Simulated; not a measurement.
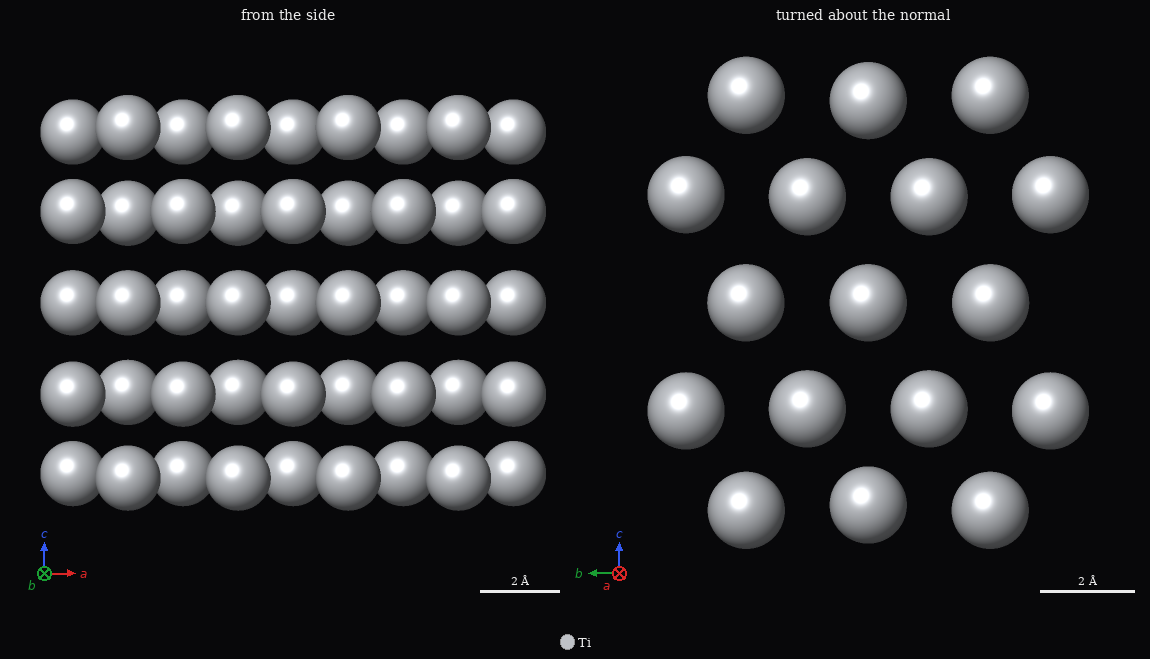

A spheres-only picture of a periodic slab, seen from the side and turned about the normal. The surface normal points up in side views; the vacuum is left out. 4×1 cells are drawn in the plane, with atoms at the edges repeated.

The cell holds 15 Ti. The slab was cut from bulk Ti (P6/mmm).

**How thick is it?**

About 9 Å from the lowest to the highest atom.

**What layers make up the slab, from top to bottom?**

Five planes: Ti / Ti / Ti / Ti / Ti.

**Name the surface by its Miller indices.**

(1 1 0).

Theory: DFT PBEsol, scalar-relativistic, plane waves, PAW. Numerical settings: 420 eV cutoff, 12×5×1 k-points, Gaussian smearing of 0.1 eV, no spin polarisation.

**How much energy takes an electron from the Fermi level to the vacuum on each side?**

4.49 eV on both faces.

Its origin is a structure listed in the Materials Project, from which, or from its relaxed cell, a slab was cut. The atoms were relaxed in a fixed cell with DFT PBEsol, scalar-relativistic, plane waves, PAW.

Run time: the PBEsol relaxation behind this (15 atoms in its input) took 9.3 min of wall time on 2 threads of Intel Xeon at 2.5 GHz (Skylake/Cascade Lake), with a peak memory of 1.5 GiB. The host was shared, so the time is rough. The program was a development build.
